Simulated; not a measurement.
# Calculations on CdTe

## 1. Relaxation

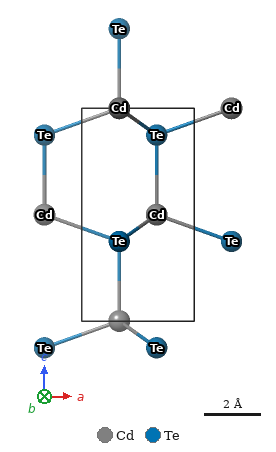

This is the input geometry for a relaxation of a crystal of CdTe (set up in P6_3mc). A ball-and-stick model of the cell of the calculation, seen along the b axis.

Method: DFT PBEsol, scalar-relativistic, plane waves, PAW.

Input file:
```yaml
crystal:
  lattice:
    - [4.6332671542, 0.0, 0.0]
    - [-2.3166335771, 4.012527058, 0.0]
    - [0.0, 0.0, 7.60243218]
  atoms:
    - { symbol: Cd, position: [0.33333333, 0.66666667, 0.00036456] }
    - { symbol: Cd, position: [0.66666667, 0.33333333, 0.50036456] }
    - { symbol: Te, position: [0.33333333, 0.66666667, 0.37463544] }
    - { symbol: Te, position: [0.66666667, 0.33333333, 0.87463544] }
basis:
  ecutwfc: 420
kpoints:
  mp_grid: { grid: [12, 12, 6] }
hamiltonian:
  xc: pbesol
scf:
  occupations: { method: gaussian, width: 0.02 }
output:
  forces: true
  stress: true
  eigenvalues: true
  write_density: true
  write_potential: true
  elf: true
  volumetric_format: npy
relax:
  adjacent_minimum: "off"
  f_tol: 0.005
  max_steps: 80
  cell: { stress_tol: 0.05 }
```

Run as
```bash
dft run input.yaml --threads 2 --pin off --max-ram 5120MiB --backend cpu --events-out ev --progress --plain --runs-dir out
```

**What does the optimiser find from here?**

After 2 accepted moves (3 points after the start) the energy has fallen by 18.9 meV per cell of the calculation. Largest force component: 0.0066 eV/Å at the start, under 0.0001 eV/Å at the end. The pressure goes from −1.27 to −0.04 GPa. At 1 point the geometry stayed and the basis and grid were re-selected for the new cell (energy shift of 0.8 meV per cell of the calculation at most each time). The atoms keep their places relative to the cell (all moves are under 0.005 Å). The drawn cell changes as follows: a = b 4.633 → 4.584 Å (−1.1 %), c 7.602 → 7.519 Å (−1.1 %); the volume changes by −3.2 %. Some distances before and after: Cd1–Te4 2.841 → 2.810 Å, Cd1–Te3 2.845 → 2.815 Å. The space group stays P6_3mc (No. 186).

The end point in the same view:

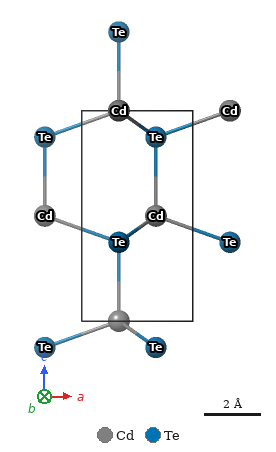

## 2. Relaxation

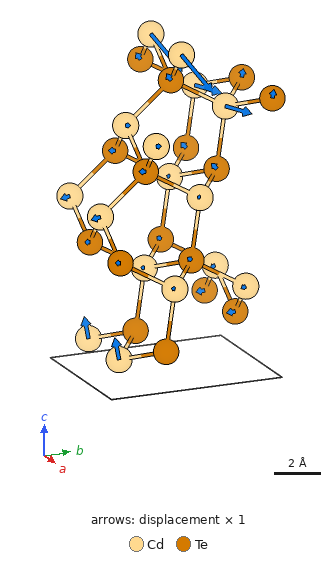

This is a relaxation of a slab of composition CdTe (cut from the P6_3mc phase). The starting structure is drawn; blue arrows show the displacements, at their true length.

The picture is a ball-and-stick view of the 2 × 1 repeat of the cell, outlined in the plane, without the vacuum (origin shifted), seen slightly off an axis.

Case: (1 0 1) slab, atoms relaxed. The slab is the (1 0 1) face of CdTe.

All numbers below come from DFT PBEsol, scalar-relativistic, plane waves, PAW. Settings: plane-wave cutoff 420 eV; k-point mesh 6 × 3 × 1; occupations gaussian; smearing width 0.05 eV; no spin polarisation; dipole correction; atoms relaxed in a fixed cell; force threshold 0.02 eV/Å; at most 60 steps.

### What did the optimiser do to the structure, and how much energy did it gain?

The atom that moves furthest relative to the layer's centre is a Cd atom (2.31 Å at 39° to the normal (−c side)). By element the largest moves are Cd 2.31 Å, Te 0.44 Å. The cell stays as it was. Near-neighbour distances that change, for instance: Cd–Te 4.704 → 2.779 Å, Cd–Te 2.815 → 4.478 Å, Cd–Te 4.704 → 3.094 Å, Cd–Te 2.815 → 3.191 Å. New near contacts form, among them: Cd–Te (4.70 → 2.78 Å), Cd–Te (4.70 → 3.09 Å). Near contacts open, among them: Cd–Te (2.82 → 4.48 Å). Bond angles that change, for instance: Cd–Te–Cd 109.6° → 76.7°, Cd–Te–Cd 109.6° → 84.3°, Cd–Te–Cd 109.3° → 89.3°. The energy falls by 1.822 eV per cell of the calculation in 24 accepted moves (25 points after the start). The largest force component goes from 1.2 to 0.014 eV/Å. 1 step only repeated the SCF at the same geometry.

## 3. A change

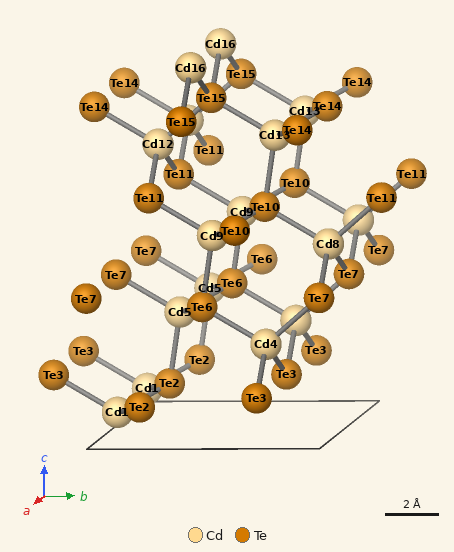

This is a (1 0 1) slab of CdTe as cut from the relaxed bulk. Style: ball-and-stick. Shown: the 2 × 1 repeat of the cell, outlined in the plane, without the vacuum, slightly off an axis.

Computed with DFT PBEsol, scalar-relativistic, plane waves, PAW. Set-up: plane-wave cutoff 420 eV; occupations gaussian; no spin polarisation. The k-mesh is chosen for each cell (12×12×6, 6×3×1). Smearing widths differ between the runs.

Change: The atoms of the slab are relaxed at the bulk's in-plane cell.

Input file:
```yaml
crystal:
  lattice:
    - [4.5843850304, 0.0, 0.0]
    - [-2.2921925152, 8.5029725593, 0.0]
    - [0.0, 0.0, 28.4582360395]
  atoms:
    - { symbol: Cd, position: [0.5362227208, 0.0724454416, 0.2635440928] }
    - { symbol: Te, position: [0.1216578544, 0.2433157088, 0.2891746795] }
    - { symbol: Te, position: [0.389825583, 0.7796511661, 0.3097360627] }
    - { symbol: Cd, position: [0.8770613638, 0.7541227277, 0.366351009] }
    - { symbol: Cd, position: [0.1452290925, 0.2904581849, 0.3869123922] }
    - { symbol: Te, position: [0.7306642261, 0.4613284522, 0.4125429789] }
    - { symbol: Te, position: [0.9988319547, 0.9976639094, 0.4331043621] }
    - { symbol: Cd, position: [0.4860677355, 0.972135471, 0.4897193084] }
    - { symbol: Cd, position: [0.7542354641, 0.5084709282, 0.5102806916] }
    - { symbol: Te, position: [0.3396705977, 0.6793411955, 0.5359112783] }
    - { symbol: Te, position: [0.6078383264, 0.2156766527, 0.5564726615] }
    - { symbol: Cd, position: [0.0950741072, 0.1901482143, 0.6130876078] }
    - { symbol: Cd, position: [0.3632418358, 0.7264836715, 0.633648991] }
    - { symbol: Te, position: [0.9486769694, 0.8973539388, 0.6592795777] }
    - { symbol: Te, position: [0.216844698, 0.433689396, 0.679840961] }
    - { symbol: Cd, position: [0.7040804788, 0.4081609577, 0.7364559072] }
basis:
  ecutwfc: 420
kpoints:
  mp_grid: { grid: [6, 3, 1] }
hamiltonian:
  xc: pbesol
scf:
  occupations: { method: gaussian, width: 0.05 }
output:
  forces: true
  eigenvalues: true
  write_density: true
  write_potential: true
  elf: true
  volumetric_format: npy
relax:
  adjacent_minimum: "off"
  f_tol: 0.02
  max_steps: 60
efield:
  axis: 3
  dipole_correction: true
  ramp_width: 0.04
```

Command:
```bash
dft run input.yaml --threads 2 --pin off --max-ram 5120MiB --backend cpu --events-out ev --progress --plain --runs-dir out
```

**What does the calculation give for the changed structure?**

The surface energy (mean of the two faces) falls from 0.74 to 0.37 J/m². The top spacing, between the Cd and Te planes, goes from 1.61 to -0.52 Å (−132.1 %), the bottom one (Cd to Te) from 0.73 to -0.21 Å (−128.4 %). The lattice vectors keep their values. The atom that moves furthest relative to the layer's centre is Cd16 (2.31 Å at 39° to the normal (−c side)). By element the largest moves are Cd 2.31 Å, Te 0.44 Å. Near-neighbour distances before and after: Cd–Te 4.704 → 2.779 to 3.094 Å, Cd–Te 2.811 → 2.730 to 4.478 Å. New contacts form: Te11–Cd13 (4.70 → 3.09 Å), Te14–Cd16 (4.70 → 2.78 Å). Contacts break: Cd13–Te15 (2.82 → 4.48 Å).

Drawn alike, the variant:

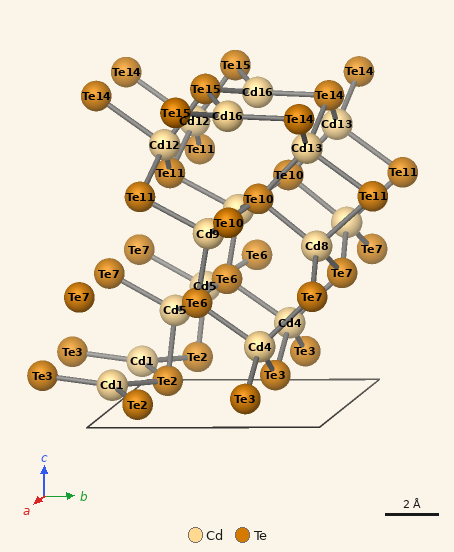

Wall-clock times with 16 atoms in the input, where recorded: PBEsol single point, 4.5 min; PBEsol relaxation, 98 min. They ran on 2 threads of Intel Xeon at 2.5 GHz (Skylake/Cascade Lake). The times give a sense of scale, and aren't a controlled comparison. The hosts were shared with other jobs. The program was a development build.
